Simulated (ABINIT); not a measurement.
# SiC (Moissanite 3C) (F-43m) in ABINIT: reference runs

How does SiC (Moissanite 3C) come out in PBE? The cell is run as given and disturbed.

Everything below comes from runs of ABINIT 10.8.3 (patched build). Logs are shortened: lines on timing, memory, paths and dates and some standing lists are left out, and cuts for length are marked. The log counts tension as positive stress, the text compression.

**What was measured.**

From “Insight into the structural, elastic and electronic properties of a new orthorhombic 6O-SiC polytype”, 2020, pmc:7200658, for a bulk crystal of SiC: band gap 2.4 eV (indirect).

The results are compared with them further down.

### Step 1. Starting point

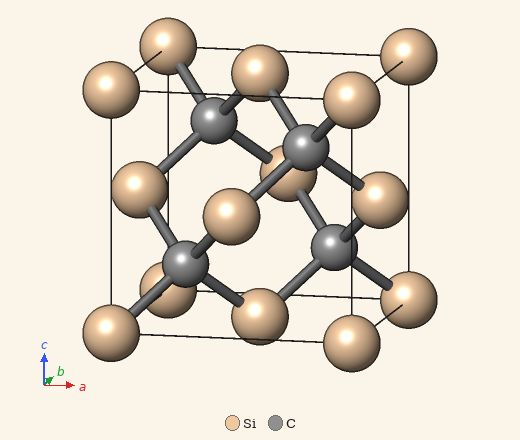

The structure, seen slightly off an axis (silicon light orange, carbon grey).

### Step 2. Single point, PBE

Input file run.abi:

```
# Pseudopotentials
pp_dirpath "./"
pseudos "Si.GGA_PBE-JTH.xml, C.GGA_PBE-JTH.xml"

# Structure
structure "poscar:POSCAR"
natom 2

# Plane-wave basis
ecut 517.016339 eV
pawecutdg 38.0

# k points
kptopt 1
ngkpt 10 10 10
nshiftk 1
shiftk 0.0 0.0 0.0

# Exchange and correlation
ixc 11

# Bands and occupations
nband 8
occopt 3
tsmear 0.00183747

# SCF cycle
nstep 100
tolvrs 1.0e-9

# Output
iomode 3
prtwf 0
prtden 0
prteig 0
prtebands 0
enunit 2
```

Input file POSCAR:

```
SiC
1.0
    0.0000000000      2.1790000000      2.1790000000
    2.1790000000      0.0000000000      2.1790000000
    2.1790000000      2.1790000000      0.0000000000
Si C
1 1
Direct
    0.0000000000      0.0000000000      0.0000000000  Si
    0.7500000000      0.7500000000      0.7500000000  C
```

Potentials or basis: JTH PAW PBE v2.0.

Started as:

```console
$ abinit run.abi > log 2>&1
```

run.abo:

```text
.Version 10.8.3 of ABINIT
 Symmetries : space group F-4 3 m (#216); Bravais cF (face-center cubic)
================================================================================
 Values of the parameters that define the memory need of the present run
     intxc =       0    ionmov =       0      iscf =      17    lmnmax =       8
     lnmax =       4     mgfft =      24  mpssoang =       2    mqgrid =    3001
     natom =       2  nloc_mem =       2    nspden =       1   nspinor =       1
    nsppol =       1      nsym =      24    n1xccc =       1    ntypat =       2
    occopt =       3   xclevel =       2
       mpw =         564          nfft =       13824          nkpt =          47
 PAW method is used; the additional fine FFT grid is defined by:
   mgfftf=        36    nfftf =     46656
================================================================================
================================================================================

--------------------------------------------------------------------------------
------------- Echo of variables that govern the present computation ------------
--------------------------------------------------------------------------------
 -outvars: echo values of preprocessed input variables --------
            acell      1.0000000000E+00  1.0000000000E+00  1.0000000000E+00 Bohr
              amu      2.80855000E+01  1.20110000E+01
             ecut      1.90000000E+01 Hartree
           enunit           2
              ixc          11
         kptrlatt       10    0    0      0   10    0      0    0   10
          kptrlen      5.82332589E+01
            natom           2
            nband           8
            ngfft          24      24      24
          ngfftdg          36      36      36
             nkpt          47
            nstep         100
             nsym          24
           ntypat           2
           occopt           3
        pawecutdg      3.80000000E+01 Hartree
         pawxcdev           0
           prtden           0
        prtebands           0
           prteig           0
            prtwf           0
            rprim      0.0000000000E+00  4.1177132284E+00  4.1177132284E+00
                       4.1177132284E+00  0.0000000000E+00  4.1177132284E+00
                       4.1177132284E+00  4.1177132284E+00  0.0000000000E+00
          spgroup         216
           tolvrs      1.00000000E-09
           tsmear      1.83747000E-03 Hartree
            typat      1  2
           useylm           1
           xangst      0.0000000000E+00  0.0000000000E+00  0.0000000000E+00
                       3.2685000000E+00  3.2685000000E+00  3.2685000000E+00
            xcart      0.0000000000E+00  0.0000000000E+00  0.0000000000E+00
                       6.1765698425E+00  6.1765698425E+00  6.1765698425E+00
             xred      0.0000000000E+00  0.0000000000E+00  0.0000000000E+00
                       7.5000000000E-01  7.5000000000E-01  7.5000000000E-01
            znucl       14.00000    6.00000

================================================================================

 chkinp: Checking input parameters for consistency.

================================================================================
== DATASET  1 ==================================================================

--- !DatasetInfo
iteration_state: {dtset: 1, }
dimensions: {natom: 2, nkpt: 47, mband: 8, nsppol: 1, nspinor: 1, nspden: 1, mpw: 564, }
cutoff_energies: {ecut:  19.0, pawecutdg:  38.0, }
electrons: {nelect:   8.00000000E+00, charge:   0.00000000E+00, occopt:   3.00000000E+00, tsmear:   1.83747000E-03, }
meta: {optdriver: 0, ionmov: 0, optcell: 0, iscf: 17, paral_kgb: 0, }
...

 Exchange-correlation functional for the present dataset will be:
  GGA: Perdew-Burke-Ernzerhof functional - ixc=11
  J.P.Perdew, K.Burke, M.Ernzerhof, PRL 77, 3865 (1996)

 Real(R)+Recip(G) space primitive vectors, cartesian coordinates (Bohr,Bohr^-1):
 R(1)=  0.0000000  4.1177132  4.1177132  G(1)= -0.1214266  0.1214266  0.1214266
 R(2)=  4.1177132  0.0000000  4.1177132  G(2)=  0.1214266 -0.1214266  0.1214266
 R(3)=  4.1177132  4.1177132  0.0000000  G(3)=  0.1214266  0.1214266 -0.1214266
 Unit cell volume ucvol=  1.3963629E+02 bohr^3
 Angles (23,13,12)=  6.00000000E+01  6.00000000E+01  6.00000000E+01 degrees

 Coarse grid specifications (used for wave-functions):

 getcut: wavevector=  0.0000  0.0000  0.0000  ngfft=  24  24  24
         ecut(hartree)=     19.000   => boxcut(ratio)=   2.10038

 Fine grid specifications (used for densities):

 getcut: wavevector=  0.0000  0.0000  0.0000  ngfft=  36  36  36
         ecut(hartree)=     38.000   => boxcut(ratio)=   2.22779

 getcut : COMMENT -
  Note that boxcut > 2.2 ; recall that boxcut=Gcut(box)/Gcut(sphere) = 2
  is sufficient for exact treatment of convolution.
  Such a large boxcut is a waste : you could raise ecut
[... 46 lines left out ...]
  sigma(1 1)= -9.21626983E-05  sigma(3 2)=  0.00000000E+00
  sigma(2 2)= -9.21626983E-05  sigma(3 1)=  0.00000000E+00
  sigma(3 3)= -9.21626983E-05  sigma(2 1)=  0.00000000E+00

--- !ResultsGS
iteration_state: {dtset: 1, }
comment   : Summary of ground state results
lattice_vectors:
- [  0.0000000,   4.1177132,   4.1177132, ]
- [  4.1177132,   0.0000000,   4.1177132, ]
- [  4.1177132,   4.1177132,   0.0000000, ]
lattice_lengths: [   5.82333,    5.82333,    5.82333, ]
lattice_angles: [ 60.000,  60.000,  60.000, ] # degrees, (23, 13, 12)
lattice_volume:   1.3963629E+02
convergence: {deltae: -2.670E-10, res2:  1.672E-10, residm:  6.376E-05, diffor: null, }
etotal    :  -9.74874017E+00
entropy   :   0.00000000E+00
fermie    :   3.10592356E-01
cartesian_stress_tensor: # hartree/bohr^3
- [ -9.21626983E-05,   0.00000000E+00,   0.00000000E+00, ]
- [  0.00000000E+00,  -9.21626983E-05,   0.00000000E+00, ]
- [  0.00000000E+00,   0.00000000E+00,  -9.21626983E-05, ]
pressure_GPa:   2.7115E+00
xred      :
- [  0.0000E+00,   0.0000E+00,   0.0000E+00, Si]
- [  7.5000E-01,   7.5000E-01,   7.5000E-01,  C]
cartesian_forces: # hartree/bohr
- [  4.90438213E-29,  -1.63479404E-29,  -1.63479404E-29, ]
- [ -4.90438213E-29,   1.63479404E-29,   1.63479404E-29, ]
force_length_stats: {min:   5.42199845E-29, max:   5.42199845E-29, mean:   5.42199845E-29, }
...

 Integrated electronic density in atomic spheres:
 ------------------------------------------------
 Atom  Sphere_radius  Integrated_density
    1        1.90945          1.69149177
    2        1.50737          2.56287115

================================================================================

 ----iterations are completed or convergence reached----

 Mean square residual over all n,k,spin=   34.024E-08; max=  63.758E-06
 reduced coordinates (array xred) for    2 atoms
       0.000000000000      0.000000000000      0.000000000000
       0.750000000000      0.750000000000      0.750000000000
 rms dE/dt=  3.6459E-28; max dE/dt=  5.3853E-28; dE/dt below (all hartree)
    1       0.000000000000      0.000000000000     -0.000000000000
    2       0.000000000000      0.000000000000     -0.000000000000

 cartesian coordinates (angstrom) at end:
    1      0.00000000000000     0.00000000000000     0.00000000000000
    2      3.26850000000000     3.26850000000000     3.26850000000000

 cartesian forces (hartree/bohr) at end:
    1      0.00000000000000    -0.00000000000000    -0.00000000000000
    2     -0.00000000000000     0.00000000000000     0.00000000000000
 frms,max,avg= 3.1303923E-29 4.9043821E-29   0.000E+00  0.000E+00  0.000E+00 h/b

 cartesian forces (eV/Angstrom) at end:
    1      0.00000000000000    -0.00000000000000    -0.00000000000000
    2     -0.00000000000000     0.00000000000000     0.00000000000000
 frms,max,avg= 1.6097124E-27 2.5219347E-27   0.000E+00  0.000E+00  0.000E+00 e/A
 length scales=  1.000000000000  1.000000000000  1.000000000000 bohr
              =  0.529177210544  0.529177210544  0.529177210544 angstroms
 Fermi (or HOMO) energy (hartree) =   0.31059   Average Vxc (hartree)=  -0.42067
 Eigenvalues (hartree) for nkpt=  47  k points:
 kpt#   1, nband=  8, wtk=  0.00100, kpt=  0.0000  0.0000  0.0000 (reduced coord)
  -0.28224    0.28489    0.28489    0.28489    0.51213    0.55206    0.55206    0.55206
      occupation numbers for kpt#   1
   2.00000    2.00000    2.00000    2.00000    0.00000    0.00000    0.00000    0.00000
 prteigrs : prtvol=0 or 1, do not print more k-points.

 Fermi (or HOMO) energy (eV) =   8.45165   Average Vxc (eV)= -11.44707
 Eigenvalues (   eV  ) for nkpt=  47  k points:
 kpt#   1, nband=  8, wtk=  0.00100, kpt=  0.0000  0.0000  0.0000 (reduced coord)
  -7.68010    7.75220    7.75220    7.75220   13.93580   15.02244   15.02244   15.02244
 prteigrs : prtvol=0 or 1, do not print more k-points.

--- !EnergyTerms
iteration_state     : {dtset: 1, }
comment             : Components of total free energy in Hartree
kinetic             :  5.07439842093417E+00
hartree             :  1.17242986950822E+00
xc                  : -4.62216015356386E+00
Ewald energy        : -1.04656108775139E+01
psp_core            :  5.21729746801474E-01
local_psp           : -4.02191720322415E+00
PAW spherical_terms :  2.59239100744503E+00
internal            : -9.74873918961298E+00
'-kT*entropy'       : -5.87949221466626E-10
total_energy        : -9.74873919020093E+00
total_energy_eV     : -2.65276707515889E+02
...

--- !EnergyTermsDC
iteration_state     : {dtset: 1, }
comment             : '"Double-counting" decomposition of free energy'
band_energy         :  5.39653052412478E-01
Ewald energy        : -1.04656108775139E+01
psp_core            :  5.21729746801474E-01
xc_dc               : -1.75509021139544E+00
PAW spherical_terms :  1.41057811759557E+00
internal            : -9.74874017209979E+00
'-kT*entropy'       : -5.87949221466626E-10
total_energy_dc     : -9.74874017268774E+00
total_energy_dc_eV  : -2.65276734250718E+02
...

--- !EnergyTermsWithPAWCore
iteration_state     : {dtset: 1, }
comment             : 'Components of total free energy, including PAW core contributions'
Total energy        : -3.28154817945555E+02
Total energy DC     : -3.28154818928041E+02
Total energy (eV)   : -8.92954749959606E+03
Total energy DC (eV): -8.92954752633089E+03
...

 Cartesian components of stress tensor (hartree/bohr^3)
  sigma(1 1)= -9.21626983E-05  sigma(3 2)=  0.00000000E+00
  sigma(2 2)= -9.21626983E-05  sigma(3 1)=  0.00000000E+00
  sigma(3 3)= -9.21626983E-05  sigma(2 1)=  0.00000000E+00

-Cartesian components of stress tensor (GPa)         [Pressure=  2.7115E+00 GPa]
- sigma(1 1)= -2.71152020E+00  sigma(3 2)=  0.00000000E+00
- sigma(2 2)= -2.71152020E+00  sigma(3 1)=  0.00000000E+00
- sigma(3 3)= -2.71152020E+00  sigma(2 1)=  0.00000000E+00

== END DATASET(S) ==============================================================
================================================================================

 -outvars: echo values of variables after computation  --------
            acell      1.0000000000E+00  1.0000000000E+00  1.0000000000E+00 Bohr
           etotal     -9.7487401727E+00
            fcart      4.9043821300E-29 -1.6347940433E-29 -1.6347940433E-29
                      -4.9043821300E-29  1.6347940433E-29  1.6347940433E-29
            rprim      0.0000000000E+00  4.1177132284E+00  4.1177132284E+00
                       4.1177132284E+00  0.0000000000E+00  4.1177132284E+00
                       4.1177132284E+00  4.1177132284E+00  0.0000000000E+00
           strten     -9.2162698301E-05 -9.2162698301E-05 -9.2162698301E-05
                       0.0000000000E+00  0.0000000000E+00  0.0000000000E+00
           xangst      0.0000000000E+00  0.0000000000E+00  0.0000000000E+00
                       3.2685000000E+00  3.2685000000E+00  3.2685000000E+00
             xred      0.0000000000E+00  0.0000000000E+00  0.0000000000E+00
                       7.5000000000E-01  7.5000000000E-01  7.5000000000E-01
 Calculation completed.
```

It took 8.4 s on 1 thread of Arm Neoverse V1, shared host; peak memory 0.09 GiB.

What came out:

```yaml
Free_energy: -265.2767 eV
Pressure: 2.7 GPa
Band_gap_on_the_k_mesh: 1.36 eV, indirect (least direct gap 4.57 eV)
Valence_electrons_inside_the_program's_atomic_spheres: Si 1.69; C 2.56
```

### Step 3. Single point, PBE

Input file run.py:

```python
import json, os
import numpy as np
from ase.units import GPa
from ase.calculators.abinit import Abinit, AbinitProfile
from ase.io import read

atoms = read('SiC.cif')

profile = AbinitProfile(command='abinit', pp_paths=[os.path.abspath('pseudos')])
params = dict(
    pps='pawxml', xc='PBE',
    ecut=517.0163,
    pawecutdg=1034.0327,
    kptopt=1,
    ngkpt=[10, 10, 10],
    nshiftk=1,
    shiftk=[0.0, 0.0, 0.0],
    ixc=11,
    nband=8,
    occopt=3,
    tsmear=0.05,
    nstep=100,
    tolvrs=1e-09,
    prtwf=0,
    prtden=0,
)

atoms.calc = Abinit(profile=profile, directory='run', **params)
energy = atoms.get_potential_energy()
forces = atoms.get_forces()
stress = atoms.get_stress()
print(f'energy {energy:.6f} eV')
print('forces (eV/A)')
print(np.round(forces, 5))
print('stress (GPa, Voigt, tension positive)', np.round(stress / GPa, 4))
json.dump(dict(energy=energy, forces=forces.tolist(), stress=stress.tolist(), cell=atoms.cell.tolist(), frac=atoms.get_scaled_positions(wrap=False).tolist()), open('results.json', 'w'))
```

Input file SiC.cif:

```cif
data_SiC
_cell_length_a 3.08157135
_cell_length_b 3.08157135
_cell_length_c 3.08157135
_cell_angle_alpha 60.00000000
_cell_angle_beta 60.00000000
_cell_angle_gamma 60.00000000
_space_group_name_H-M_alt 'P1'
_space_group_name_Hall 'P 1'
_space_group_IT_number 1
loop_
_space_group_symop_operation_xyz
'x,y,z'
loop_
_atom_site_label
_atom_site_type_symbol
_atom_site_symmetry_multiplicity
_atom_site_Wyckoff_symbol
_atom_site_fract_x
_atom_site_fract_y
_atom_site_fract_z
_atom_site_occupancy
Si1 Si 1 a 0.0000000000 0.0000000000 0.0000000000 1
C1 C 1 a 0.7500000000 0.7500000000 0.7500000000 1
```

Potentials or basis: JTH PAW PBE v2.0.

Started as:

```console
$ python run.py
```

Output:

```text
energy -265.276708 eV
forces (eV/A)
[[ 0. -0. -0.]
 [-0.  0.  0.]]
stress (GPa, Voigt, tension positive) [-2.7115 -2.7115 -2.7115  0.      0.      0.    ]
```

abinit.in:

```text
ecut 517.0163 eV
ixc 11
kptopt 1
natom 2
nband 8
ngkpt
10 10 10
nshiftk 1
nsppol 1
nstep 100
occopt 3
pawecutdg 1034.0327 eV
prtden 0
prtwf 0
shiftk
0.0 0.0 0.0
tolvrs 1e-09
tsmear 0.05 eV
#Definition of the unit cell
acell
1.00000000000000 1.00000000000000 1.00000000000000 Angstrom
rprim
3.08157135000000 0.00000000000000 0.00000000000000
1.54078567500000 2.66871907267431 0.00000000000000
1.54078567500000 0.88957302422477 2.51609247115984
chkprim 0 # Allow non-primitive cells
#Definition of the atom types
ntypat 2
znucl 6 14
#Enumerate different atomic species
typat
 2 1
pseudos "./pseudos/C.GGA_PBE-JTH.xml,
./pseudos/Si.GGA_PBE-JTH.xml"
#Definition of the atoms
xcart
0.00000000000000 0.00000000000000 0.00000000000000
8.73498883308836 5.04314815415194 3.56604425832926
chkexit 1 # abinit.exit file in the running directory terminates after the current SCF
```

abinit.abo:

```text
.Version 10.8.3 of ABINIT
 Symmetries : space group F-4 3 m (#216); Bravais cF (face-center cubic)
================================================================================
 Values of the parameters that define the memory need of the present run
     intxc =       0    ionmov =       0      iscf =      17    lmnmax =       8
     lnmax =       4     mgfft =      24  mpssoang =       2    mqgrid =    3001
     natom =       2  nloc_mem =       2    nspden =       1   nspinor =       1
    nsppol =       1      nsym =      24    n1xccc =       1    ntypat =       2
    occopt =       3   xclevel =       2
       mpw =         564          nfft =       13824          nkpt =          47
 PAW method is used; the additional fine FFT grid is defined by:
   mgfftf=        36    nfftf =     46656
[... 254 lines left out ...]

 -outvars: echo values of variables after computation  --------
            acell      1.8897261259E+00  1.8897261259E+00  1.8897261259E+00 Bohr
           etotal     -9.7487401727E+00
            fcart      6.9358437288E-29 -1.3348037480E-29 -1.2270034162E-28
                      -6.9358437288E-29  1.3348037480E-29  1.2270034162E-28
            rprim      3.0815713500E+00  0.0000000000E+00  0.0000000000E+00
                       1.5407856750E+00  2.6687190727E+00  0.0000000000E+00
                       1.5407856750E+00  8.8957302422E-01  2.5160924712E+00
           strten     -9.2162716144E-05 -9.2162716144E-05 -9.2162716144E-05
                       0.0000000000E+00  0.0000000000E+00  0.0000000000E+00
           xangst      0.0000000000E+00  0.0000000000E+00  0.0000000000E+00
                       4.6223570250E+00  2.6687190727E+00  1.8870693534E+00
             xred      0.0000000000E+00  0.0000000000E+00  0.0000000000E+00
                       7.5000000000E-01  7.5000000000E-01  7.5000000000E-01
 Calculation completed.
```

Run time: 9.1 s. Hardware: 1 thread of Arm Neoverse V1, shared host; peak memory 0.08 GiB.

Results:

```yaml
Free_energy: -265.2767 eV
Pressure: 2.7 GPa
Band_gap_on_the_k_mesh: 1.36 eV, indirect (least direct gap 4.57 eV)
Valence_electrons_inside_the_program's_atomic_spheres: Si 1.69; C 2.56
```

(Part 1 of 2 ends here.)
